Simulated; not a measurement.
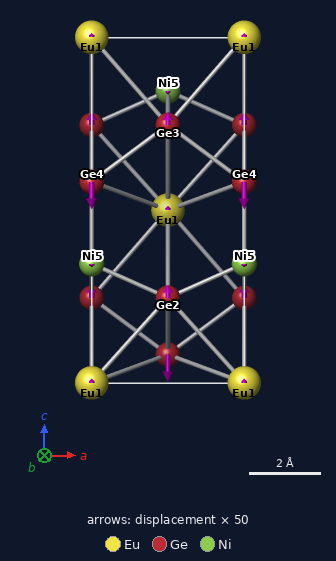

A relaxation of a crystal of EuNiGe3 (built on the EuNiGe3-type type) (coarse preliminary run). The starting structure is drawn; purple arrows show the displacements (the part carried along by the change of the cell is left out), 50 times their true length.

A ball-and-stick model of the conventional cell (2 times the calculation's cell), seen along the b axis. Lengths and directions refer to the drawn axes.

Method: DFT PBE, scalar-relativistic, plane waves, PAW. Set-up: plane-wave cutoff 420 eV; k-point mesh 6 × 6 × 6; occupations gaussian; smearing width 0.05 eV; collinear spin; cell and atoms relaxed; force threshold 0.03 eV/Å; at most 60 steps.

Which element moves most?

Answer. Germanium: up to 0.016 Å, against 0.002 Å for europium.

What did the optimiser do to the structure, and how much energy did it gain?

Answer. Over 2 accepted moves (3 points after the start) the energy falls by 12.6 meV per cell of the calculation. The largest force component goes from 0.16 to 0.014 eV/Å. The pressure goes from 1.81 to 0.00 GPa. The SCF was repeated once at an unchanged geometry on a basis and grid sized afresh for the cell, which shifted the energy by 0.7 meV per cell of the calculation at most. The atom that moves furthest relative to the cell is Ge4 (0.016 Å along −c). Largest moves by element: Ge 0.016 Å, Eu 0.002 Å, Ni 0.002 Å. The volume changes by +2.2 %, with a = b 4.332 → 4.359 Å (+0.6 %), c 9.813 → 9.900 Å (+0.9 %). Some distances before and after: Ge2–Ge4 2.699 → 2.733 Å, Eu1–Ge2 3.241 → 3.270 Å, Eu1–Ge2 (another image) 3.304 → 3.326 Å, Eu1–Ge4 3.166 → 3.182 Å. The space group stays I4mm (No. 107). The run took 62 s on 4 threads of Arm Neoverse V2 (shared host), peak memory 0.61 GiB.

Limits of the set-up: 4f states are treated without a Hubbard U.
